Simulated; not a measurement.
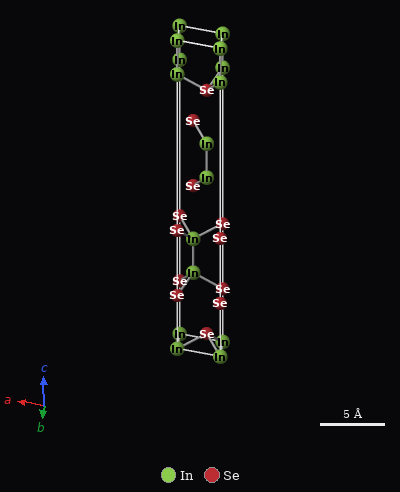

Figure 1. The starting structure (ball-and-stick view of the cell 3 times as large as that of the calculation, set on its symmetry axes, seen at an oblique angle).

Geometry relaxation, with input and output: InSe

- system: InSe (4 atoms in the cell)
- method: DFT PBEsol, scalar-relativistic, plane waves, PAW

The structure derives from an entry of the Crystallography Open Database. The run did not end well. It belongs to a series of runs on one base structure; here: volume × 1.03, shape and atoms relaxed.

Log
```
basis.fft_grid_basis auto: the FFT boxes are laid along the combinations [[1, 0, -1], [0, 1, -1], [0, 0, 1]] of the cell's own vectors, 4.048, 4.048 and 8.828 Å long. The dense box has 30×30×60 points. Along the cell's own vectors, as sized, it would have 60×60×60, 4.00 times as many. Of the 6 symmetry operations that the crystal satisfies within crystal.symmetry.tolerance (time reversal apart; of a slab, those that keep its plane) the dense box along the cell's own vectors carries 6, and the one as laid loses 4 of those. basis.fft_grid_basis: typed keeps the cell's own vectors: state it where this run's energies or levels are differenced outside the engine with another run's, or held beside a run that keeps those vectors.
Engine: dft, x86_64-unknown-linux-gnu
Pseudopotentials: kind: paw
Pseudopotential: In, paw, valence charge 13, recommended cutoff 420 eV (normal), In.paw
Pseudopotential: Se, paw, valence charge 16, recommended cutoff 420 eV (normal), Se.paw
Functional definition: PBEsol
  exchange = pbesol_x
  correlation = pbesol_c
Crystal: 4 atoms, lattice volume = 120.831 Å³
Basis set: ecut = 420 eV, 2363 PW (Γ), FFT grids on a1−a3, a2−a3, a3, exchange–correlation on 60×60×120 points (8 copies of the dense FFT grid, shifted against one another)
Bands: 35, of which v1, the nominal top of the filled ones, is band 29 counted from 1 (28 counted from 0)
Symmetry: 6 space group operations
Space group: R3m (ITA 160), of the structure as read, at distance tolerance 4.9e-5 Å
k-points: 189 of 1728 (time reversal used)
Non-local potential: In, projectors of the file, l = 0: 2, l = 1: 2, l = 2: 2, l = 3: 2
Non-local potential: Se, projectors of the file, l = 0: 2, l = 1: 2, l = 2: 3, l = 3: 1
PAW form: soft (Blöchl's): semilocal exchange-correlation on the pseudo side does not see the compensation charge
PAW frozen core: In, regenerated for the run's functional, and the local potential with it (the file was generated under x = pbe(κ = 0.804, μ = 0.2195149727645171), c = pbe(β = 0.06672455060314922))
PAW frozen core: Se, regenerated for the run's functional, and the local potential with it (the file was generated under x = pbe(κ = 0.804, μ = 0.2195149727645171), c = pbe(β = 0.06672455060314922))
PAW one-centre angular grid: In, 590 points (default); XC on 64 Gauss nodes
PAW one-centre angular grid: Se, 590 points (default); XC on 64 Gauss nodes
Initial density: superposition of atomic densities (neutral atoms: chi_scale 0, normalization atom), corrected by the library's trained network
Initial wavefunctions: pseudopotential atomic-orbital guess
Functional: x = pbesol(κ = 0.804, μ = 0.12345679012345678), c = pbesol(β = 0.046)
SCF iter   1: F=—  HF=-21901.156808 eV  |F-HF|=—  |Δ(HF+E_count)|=         —  Δρ=3.92e-3  dr2=4.11e-2  ethr=1.77e-3  ⟨swp⟩=7.0  Hψ=27811  notcnv=0
preconditioner: auto → Resta (q_TF=auto, 2.414 Å⁻¹)  ε∞=3.3  [insulator: Δε(μ)=0.289 eV  Ē_g=13.744 eV  σ=0.010 eV  W_gap=1.00  n_scr=30 (ndim 8)  ℏωp=20.8 eV  f_vac=0.100  D(μ)=0.00/eV (n_scr^D=0)  ε∞_Penn≈3.3]
SCF iter   2: F=—  HF=-21901.145304 eV  |F-HF|=—  |Δ(HF+E_count)|=   1.15e-2  Δρ=1.60e-3  dr2=3.21e-3  ethr=7.08e-5  ⟨swp⟩=3.7  Hψ=13530  notcnv=0  defer=219
SCF iter   3: F=—  HF=-21901.144739 eV  |F-HF|=—  |Δ(HF+E_count)|=   5.65e-4  Δρ=6.88e-4  dr2=7.27e-4  ethr=5.53e-6  ⟨swp⟩=2.0  Hψ=10902  notcnv=0  defer=219
SCF iter   4: F=—  HF=-21901.144800 eV  |F-HF|=—  |Δ(HF+E_count)|=   6.06e-5  Δρ=2.01e-4  dr2=6.11e-5  ethr=1.25e-6  ⟨swp⟩=2.0  Hψ=8603  notcnv=0  defer=219
SCF iter   5: F=—  HF=-21901.144839 eV  |F-HF|=—  |Δ(HF+E_count)|=   3.91e-5  Δρ=3.50e-5  dr2=2.00e-6  ethr=1.05e-7  ⟨swp⟩=2.0  Hψ=8097  notcnv=0  defer=219
SCF iter   6: F=—  HF=-21901.144842 eV  |F-HF|=—  |Δ(HF+E_count)|=   3.12e-6  Δρ=7.80e-6  dr2=1.00e-7  ethr=1.72e-10  ⟨swp⟩=7.9  Hψ=30182  notcnv=0
SCF iter   7: F=-21901.144842 eV  HF=-21901.144842 eV  |F-HF|=9.63e-9  |Δ(HF+E_count)|=   1.52e-7  Δρ=3.09e-6  dr2=2.16e-8  ethr=1.72e-10  ⟨swp⟩=4.6  Hψ=24578  notcnv=0
SCF 1 converged in 7 iterations: F = -21901.144842 eV  dr2 = 2.16e-8
  greatest PAW one-centre occupation: 1.000 electrons in one spin orbital (limit 2), on the Se atom at site 3 (counted from 0), in its partial waves of l = 2
relax step   1: F+E_penalty+E_count = -21901.14484246 eV  Δ(F+E_penalty+E_count) = +0.000e0 eV  max|allowed force component| = 2.119e-1 eV/Å  Δτ_max = 0.0000 Å  P = -1.392 GPa  Ω = 120.831 Å³  fix = [volume]  reactions: volume -1.392 GPa  (7 SCF iters, dr2 threshold 1.00e-7 eV, accepted)
Basis set: ecut = 420 eV, 2351 PW (Γ), FFT grids on a1−a3, a2−a3, a3, exchange–correlation on 60×60×120 points (8 copies of the dense FFT grid, shifted against one another)
Initial density: handed on by an earlier stage of this run
Initial wavefunctions: those handed on with the density
iter 1 solved again at ethr=1.56e-4 eV; its pass at ethr=3.10e-3 eV (dr2=9.05e-2 eV) is discarded
SCF iter   1: F=—  HF=-21901.158990 eV  |F-HF|=—  |Δ(HF+E_count)|=         —  Δρ=9.00e-3  dr2=8.35e-2  ethr=1.56e-4  ⟨swp⟩=1.9  Hψ=31344  notcnv=0
preconditioner: auto → Resta (q_TF=auto, 2.414 Å⁻¹)  ε∞=3.2  [insulator: Δε(μ)=0.484 eV  Ē_g=13.938 eV  σ=0.010 eV  W_gap=1.00  n_scr=30 (ndim 8)  ℏωp=20.8 eV  f_vac=0.117  D(μ)=0.00/eV (n_scr^D=0)  ε∞_Penn≈3.2]
SCF iter   2: F=—  HF=-21901.131763 eV  |F-HF|=—  |Δ(HF+E_count)|=   2.72e-2  Δρ=3.81e-3  dr2=1.30e-2  ethr=1.44e-4  ⟨swp⟩=2.9  Hψ=11728  notcnv=0
SCF iter   3: F=—  HF=-21901.128279 eV  |F-HF|=—  |Δ(HF+E_count)|=   3.48e-3  Δρ=7.01e-4  dr2=6.12e-4  ethr=2.24e-5  ⟨swp⟩=3.0  Hψ=13213  notcnv=0
SCF iter   4: F=—  HF=-21901.128505 eV  |F-HF|=—  |Δ(HF+E_count)|=   2.26e-4  Δρ=2.96e-4  dr2=1.44e-4  ethr=1.05e-6  ⟨swp⟩=2.0  Hψ=13230  notcnv=0
SCF iter   5: F=—  HF=-21901.128537 eV  |F-HF|=—  |Δ(HF+E_count)|=   3.20e-5  Δρ=6.87e-5  dr2=1.14e-5  ethr=2.49e-7  ⟨swp⟩=2.1  Hψ=11501  notcnv=0
SCF iter   6: F=—  HF=-21901.128541 eV  |F-HF|=—  |Δ(HF+E_count)|=   3.48e-6  Δρ=2.59e-5  dr2=1.67e-6  ethr=1.96e-8  ⟨swp⟩=2.0  Hψ=12096  notcnv=0
SCF iter   7: F=-21901.128542 eV  HF=-21901.128542 eV  |F-HF|=1.02e-7  |Δ(HF+E_count)|=   1.72e-6  Δρ=9.81e-6  dr2=1.33e-7  ethr=6.90e-10  ⟨swp⟩=6.6  Hψ=28840  notcnv=0
SCF 2 converged in 7 iterations: F = -21901.128542 eV  dr2 = 1.33e-7
relax step   2: F+E_penalty+E_count = -21901.12854233 eV  Δ(F+E_penalty+E_count) = +1.630e-2 eV  max|allowed force component| = 3.355e-1 eV/Å  Δτ_max = 0.1311 Å  P = +0.845 GPa  Ω = 120.831 Å³  energy of the carried Pulay correction = -9.919e-18 eV  fix = [volume]  (7 SCF iters, dr2 threshold 4.00e-7 eV, rejected (line search))
iter 1 solved again at ethr=5.55e-5 eV; its pass at ethr=3.10e-3 eV (dr2=3.22e-2 eV) is discarded
SCF iter   1: F=—  HF=-21901.167685 eV  |F-HF|=—  |Δ(HF+E_count)|=         —  Δρ=5.43e-3  dr2=3.36e-2  ethr=5.55e-5  ⟨swp⟩=1.4  Hψ=29520  notcnv=0
preconditioner: auto → Resta (q_TF=auto, 2.414 Å⁻¹)  ε∞=3.3  [insulator: Δε(μ)=0.326 eV  Ē_g=13.864 eV  σ=0.010 eV  W_gap=1.00  n_scr=30 (ndim 8)  ℏωp=20.8 eV  f_vac=0.101  D(μ)=0.00/eV (n_scr^D=0)  ε∞_Penn≈3.3]
SCF iter   2: F=—  HF=-21901.156836 eV  |F-HF|=—  |Δ(HF+E_count)|=   1.08e-2  Δρ=2.28e-3  dr2=4.94e-3  ethr=5.55e-5  ⟨swp⟩=3.2  Hψ=11604  notcnv=0
SCF iter   3: F=—  HF=-21901.155486 eV  |F-HF|=—  |Δ(HF+E_count)|=   1.35e-3  Δρ=4.85e-4  dr2=3.29e-4  ethr=8.52e-6  ⟨swp⟩=3.0  Hψ=13364  notcnv=0  defer=1
SCF iter   4: F=—  HF=-21901.155549 eV  |F-HF|=—  |Δ(HF+E_count)|=   6.25e-5  Δρ=2.12e-4  dr2=6.70e-5  ethr=5.68e-7  ⟨swp⟩=2.0  Hψ=13223  notcnv=0  defer=1
SCF iter   5: F=—  HF=-21901.155568 eV  |F-HF|=—  |Δ(HF+E_count)|=   1.94e-5  Δρ=6.34e-5  dr2=6.21e-6  ethr=1.16e-7  ⟨swp⟩=2.0  Hψ=11334  notcnv=0  defer=1
SCF iter   6: F=—  HF=-21901.155570 eV  |F-HF|=—  |Δ(HF+E_count)|=   1.76e-6  Δρ=1.69e-5  dr2=7.64e-7  ethr=1.07e-8  ⟨swp⟩=2.0  Hψ=12094  notcnv=0  defer=1
SCF iter   7: F=—  HF=-21901.155571 eV  |F-HF|=—  |Δ(HF+E_count)|=   1.20e-6  Δρ=6.56e-6  dr2=6.90e-8  ethr=1.32e-9  ⟨swp⟩=2.0  Hψ=12094  notcnv=0  defer=1
SCF iter   8: F=—  HF=-21901.155571 eV  |F-HF|=—  |Δ(HF+E_count)|=   6.79e-8  Δρ=1.62e-6  dr2=4.43e-9  ethr=1.19e-10  ⟨swp⟩=2.0  Hψ=12094  notcnv=0  defer=1
SCF iter   9: F=—  HF=-21901.155571 eV  |F-HF|=—  |Δ(HF+E_count)|=   9.26e-9  Δρ=4.57e-7  dr2=3.58e-10  ethr=7.64e-12  ⟨swp⟩=2.0  Hψ=10022  notcnv=0  defer=1
SCF iter  10: F=-21901.155571 eV  HF=-21901.155571 eV  |F-HF|=5.82e-11  |Δ(HF+E_count)|=  8.95e-10  Δρ=1.91e-7  dr2=4.82e-11  ethr=1.00e-12  ⟨swp⟩=4.5  Hψ=22153  notcnv=0
the search or the solves at the SCF's close seem to have found levels that the self-consistency loop had missed (the run counts 3). By its estimate they hold under 1e-12 electrons; where the run keeps them, the occupations were computed again with them
SCF 3 converged in 10 iterations: F = -21901.155571 eV  dr2 = 4.82e-11
relax step   3: F+E_penalty+E_count = -21901.15557140 eV  Δ(F+E_penalty+E_count) = -1.073e-2 eV  max|allowed force component| = 3.235e-3 eV/Å  Δτ_max = 0.0542 Å  P = -0.516 GPa  Ω = 120.831 Å³  fix = [volume]  reactions: volume -0.516 GPa  (10 SCF iters, accepted)
iter 1 solved again at ethr=8.64e-7 eV; its pass at ethr=3.10e-3 eV (dr2=5.01e-4 eV) is discarded
SCF iter   1: F=—  HF=-21901.156381 eV  |F-HF|=—  |Δ(HF+E_count)|=         —  Δρ=8.12e-4  dr2=4.33e-4  ethr=8.64e-7  ⟨swp⟩=3.0  Hψ=34431  notcnv=0
preconditioner: auto → Resta (q_TF=auto, 2.414 Å⁻¹)  ε∞=3.3  [insulator: Δε(μ)=0.456 eV  Ē_g=13.861 eV  σ=0.010 eV  W_gap=1.00  n_scr=30 (ndim 8)  ℏωp=20.8 eV  f_vac=0.102  D(μ)=0.00/eV (n_scr^D=0)  ε∞_Penn≈3.3]
SCF iter   2: F=—  HF=-21901.156243 eV  |F-HF|=—  |Δ(HF+E_count)|=   1.38e-4  Δρ=3.53e-4  dr2=6.67e-5  ethr=7.46e-7  ⟨swp⟩=2.0  Hψ=11112  notcnv=0
SCF iter   3: F=—  HF=-21901.156234 eV  |F-HF|=—  |Δ(HF+E_count)|=   8.89e-6  Δρ=5.83e-5  dr2=2.41e-6  ethr=1.15e-7  ⟨swp⟩=2.0  Hψ=12074  notcnv=0
SCF iter   4: F=—  HF=-21901.156236 eV  |F-HF|=—  |Δ(HF+E_count)|=   2.09e-6  Δρ=1.27e-5  dr2=5.20e-7  ethr=4.15e-9  ⟨swp⟩=3.0  Hψ=12102  notcnv=0
```

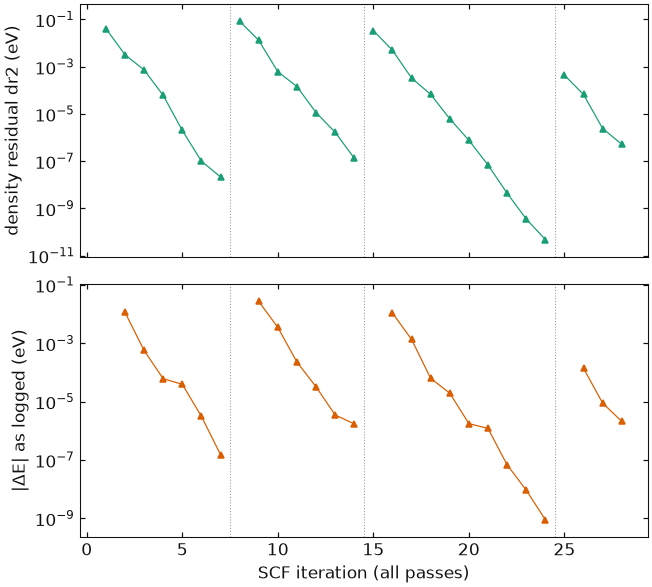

Figure 2. Convergence of the self-consistent field: density residual dr2 and size of the energy change against the SCF iteration. Dotted lines part the SCF passes that the log prints in full.

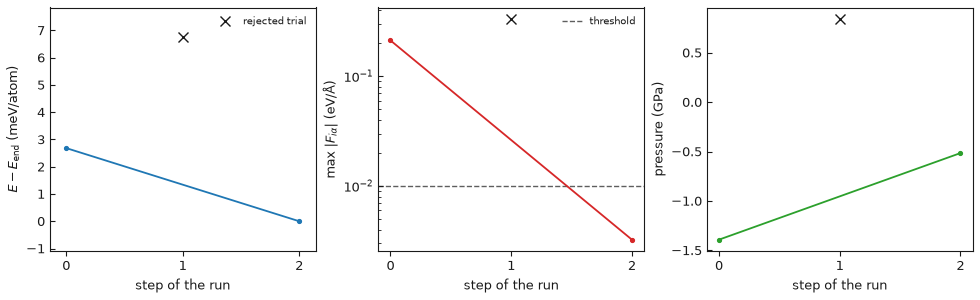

Figure 3. Progress of the relaxation, step by step (the first geometry is step 0 here and step 1 in the log).

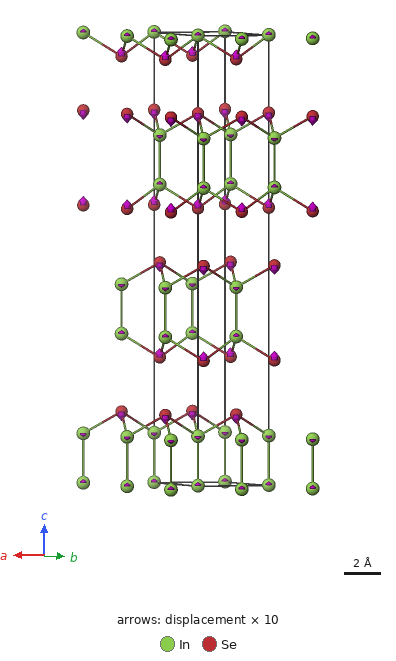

Figure 4. The starting structure with the displacements (without the part carried along by the change of the cell) as pink arrows, magnified 10 times (ball-and-stick view of the cell 3 times as large as that of the calculation, set on its symmetry axes, repeated 2 × 2 × 1, seen at an oblique angle). The run was cut off at its time limit before it had confirmed the relaxation, so the last structure need not be the relaxed one. Over 2 geometry steps the energy falls by 2.7 meV per atom. The largest force component goes from 0.21 to 0.0032 eV/Å. The pressure goes from −1.39 to −0.52 GPa. The line search rejected the trial step at point 1 (counted from 0) and went back. The largest moves relative to the cell, 0.055 Å, are those of Se3 and Se4. By element the largest moves are Se 0.055 Å, In 0.022 Å. The drawn cell changes at constant volume: a = b 4.048 → 4.032 Å (−0.4 %), c 25.538 → 25.741 Å (+0.8 %). Among the contacts that change: In1–In2 2.804 → 2.784 Å, In1–Se3 2.670 → 2.651 Å. The space group stays R3m (No. 160). (Atoms are counted from 1 in the order of the input.)

```
Step cancelled. What follows is not a result of the run: it is the report of the last solve that finished, which converged after 10 SCF iterations.
Free energy (F): -21901.155571 eV
Harris-Foulkes:  -21901.155571 eV  (|F-HF|=5.82e-11)
Internal energy: -21901.155571 eV  (E = F + TS)
E sigma→0 (E₀):  -21901.155571 eV
Fermi energy:    6.869033 eV
--- Per-component energies (eV) ---
  E_band       = -943.099761
  E_kinetic    = 722.519034
  E_local      = -8070.591935  (includes V_loc(G=0)·N_el)
  E_nonlocal   = -448.436491
  E_hartree    = 3709.255577
  E_xc         = -632.565299
  E_vxc        = -394.543465  (∫ρ·V_xc dr)
  E_paw        = -11904.117337  (= ΣΔE_a)
  E_vpaw       = -170.557031  (= ΣTr[D̂ρ^β])
  E_aug_tail   = -0.001149  (compensation charges beyond the density's cutoff)
  E_ewald      = -5279.706677
  E_core_change = 2.488706  (= ΣΔE_core)
  E_smearing   = -0.000000  (= −TS)
  E_closure    = -0.000000  (closes the sum)
  Σ components = -21901.155571   (vs F -21901.155571, Δ=0.00e0)
--- Forces (eV/Å), atoms counted from 1 ---
  atom   1  In     0.00000000     0.00000000     0.00171356
  atom   2  In     0.00000000    -0.00000000    -0.00206037
  atom   3  Se    -0.00000000     0.00000000     0.00323544
  atom   4  Se    -0.00000000    -0.00000000    -0.00288854
  max |Σ_I F_I| component: 9.45e-8 eV/Å
--- Stress (GPa, compression-positive) ---
       -0.631541       0.000000       0.000000
        0.000000      -0.631541       0.000000
        0.000000       0.000000      -0.363458
  P = ⅓ Tr σ = -0.5422 GPa (-5.422 kbar)
--- Band table (eV; the first three rows and the last of 189) ---
  k-point 0: bands = ["-40.7622", "-40.7622", "-40.7612", "-40.7612", "-40.7308", "-40.7308", "-40.7305", "-40.7305", "-40.7192", "-40.7191", "-8.0064", "-7.8100", "-7.8100", "-7.7218", "-7.7218", "-7.7127", "-7.7127", "-7.5326", "-7.5326", "-7.5208", "-6.7098", "-6.3739", "0.4627", "3.2907", "5.3021", "5.4590", "5.4590", "5.4979", "5.4979", "8.1977", "8.6776", "10.9845", "10.9845", "12.0721", "12.1630"]
  k-point 1: bands = ["-40.7622", "-40.7622", "-40.7612", "-40.7612", "-40.7308", "-40.7308", "-40.7305", "-40.7305", "-40.7192", "-40.7191", "-8.0064", "-7.8375", "-7.8089", "-7.7532", "-7.7169", "-7.7148", "-7.7092", "-7.5571", "-7.5332", "-7.4848", "-6.6326", "-6.3088", "0.5096", "3.1856", "4.8563", "5.2296", "5.3668", "5.4238", "5.6033", "8.4264", "9.0635", "10.5687", "11.0599", "11.8330", "12.1886"]
  k-point 2: bands = ["-40.7622", "-40.7622", "-40.7612", "-40.7612", "-40.7308", "-40.7308", "-40.7305", "-40.7305", "-40.7192", "-40.7191", "-8.0113", "-7.8954", "-7.8246", "-7.8070", "-7.7202", "-7.7036", "-7.6986", "-7.5731", "-7.5348", "-7.4459", "-6.4269", "-6.1319", "0.6270", "2.8410", "4.0559", "4.8672", "5.1459", "5.2203", "5.7172", "8.7493", "9.3360", "10.3078", "11.2222", "11.2697", "12.5507"]
  k-point 188: bands = ["-40.7622", "-40.7622", "-40.7612", "-40.7612", "-40.7308", "-40.7308", "-40.7305", "-40.7305", "-40.7192", "-40.7191", "-8.0063", "-7.8101", "-7.8101", "-7.7218", "-7.7218", "-7.7128", "-7.7128", "-7.5325", "-7.5325", "-7.5272", "-6.5590", "-6.5307", "0.7278", "2.5579", "5.3832", "5.3832", "5.5789", "5.5789", "6.6739", "7.0641", "8.7276", "10.9221", "10.9221", "12.2599", "12.2599"]
End of that report.
Error: SIGTERM received: cancelled by the caller after 4 completed SCF iterations
```

Trajectory as extended XYZ (Å, eV, eV/Å), 3 frames, from step=1 to step=3
```
4
Lattice="2.0242 1.1687 8.5127 -2.0242 1.1687 8.5127 0.0000 -2.3374 8.5127" Properties=species:S:1:pos:R:3:forces:R:3 step=1 energy=-21901.14484 pressure_GPa=-1.39
In    0.0000    0.0000    0.0305    0.0000   0.0000  -0.0953
In    0.0000    0.0000    2.8347    0.0000   0.0000   0.0941
Se    0.0000    0.0000   15.7659    0.0000   0.0000   0.2119
Se    0.0000    0.0000   21.1495    0.0000   0.0000  -0.2107
4
Lattice="2.0179 1.1651 8.5658 -2.0179 1.1651 8.5658 0.0000 -2.3301 8.5658" Properties=species:S:1:pos:R:3:forces:R:3 step=2 energy=-21901.12854 pressure_GPa=0.85 accepted=F
In    0.0000    0.0000    0.0794    0.0000   0.0000  -0.0203
In    0.0000    0.0000    2.8034    0.0000   0.0000   0.0182
Se    0.0000    0.0000   15.9963    0.0000   0.0000  -0.3334
Se    0.0000    0.0000   21.1500    0.0000   0.0000   0.3355
4
Lattice="2.0162 1.1641 8.5802 -2.0162 1.1641 8.5802 0.0000 -2.3282 8.5802" Properties=species:S:1:pos:R:3:forces:R:3 step=3 energy=-21901.15557 pressure_GPa=-0.52
In    0.0000    0.0000    0.0520    0.0000   0.0000   0.0017
In    0.0000    0.0000    2.8356    0.0000   0.0000  -0.0021
Se    0.0000    0.0000   15.9455    0.0000   0.0000   0.0032
Se    0.0000    0.0000   21.2630    0.0000   0.0000  -0.0029
```

This output came from the following input.

Input
```yaml
crystal:
  lattice:
    - [2.0242338631, 1.1686919658, 8.5126565628]
    - [-2.0242338631, 1.1686919658, 8.5126565628]
    - [0.0, -2.3373839315, 8.5126565628]
  atoms:
    - { symbol: In, position: [0.0011929034, 0.0011929034, 0.0011929034] }
    - { symbol: In, position: [0.1109978602, 0.1109978602, 0.1109978602] }
    - { symbol: Se, position: [0.6173495427, 0.6173495427, 0.6173495427] }
    - { symbol: Se, position: [0.8281596938, 0.8281596938, 0.8281596938] }
basis:
  ecutwfc: 420
kpoints:
  mp_grid: { grid: [12, 12, 12] }
hamiltonian:
  xc: pbesol
scf:
  occupations: { method: gaussian, width: 0.01 }
output:
  forces: true
  stress: true
  eigenvalues: true
relax:
  adjacent_minimum: "off"
  f_tol: 0.01
  max_steps: 30
  cell: { stress_tol: 0.1, fix: [volume] }
```

Launch command:
```bash
dft run input.yaml --threads 1 --pin off --max-ram 2560MiB --backend cpu --events-out ev --progress --plain --runs-dir out
```

What the run reported

```tsv
quantity	value
outcome	stopped at the time limit
space group (tolerance 0.01 Å)	R3m (160)
final cell	a = 8.890 Å, b = 8.890 Å, c = 8.890 Å, α = 26.22°, β = 26.22°, γ = 26.22°
hardware	1 thread of Intel Xeon @ 2.50GHz (Skylake/Cascade Lake), 64 GiB of memory available, shared host
wall time	4.2 min
peak memory	0.88 GiB
```

Diagnosis

The run was cut off by its time limit, so the output is incomplete.
